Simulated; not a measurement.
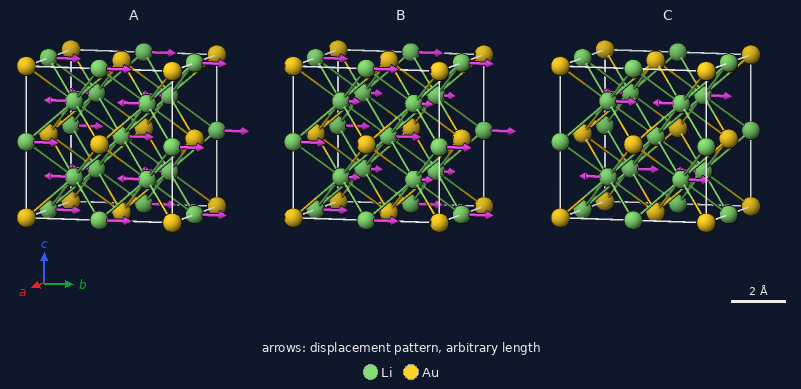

Modes of a crystal of Li3Au relaxed at 15 GPa, space group Fm-3m (No. 225), at the zone centre (one member of each degenerate set). The pink arrows give the relative displacements of the atoms. Style: ball-and-stick. Shown: the conventional cell (4 times the calculation's cell), slightly off an axis. Lengths and directions refer to the drawn axes.

The calculation used DFT PBEsol, scalar-relativistic, plane waves, PAW.

The frequencies depend somewhat on the k-mesh and the smearing.

**Give the symmetry species and the selection rules of each.**

A is T₁u, infrared-active by symmetry (476 cm⁻¹). B is T₁u, infrared-active by symmetry (285 cm⁻¹). C is T₂g, Raman-active by symmetry (498 cm⁻¹). The crystal has a centre of inversion, so no mode is both. In a metal the free carriers screen the infrared response.

Cost: the PBEsol phonon run behind this took 63 s (wall time) on one thread of Arm Neoverse V1, with a peak memory of 0.71 GiB. The host was shared with other jobs. The program was a development build.
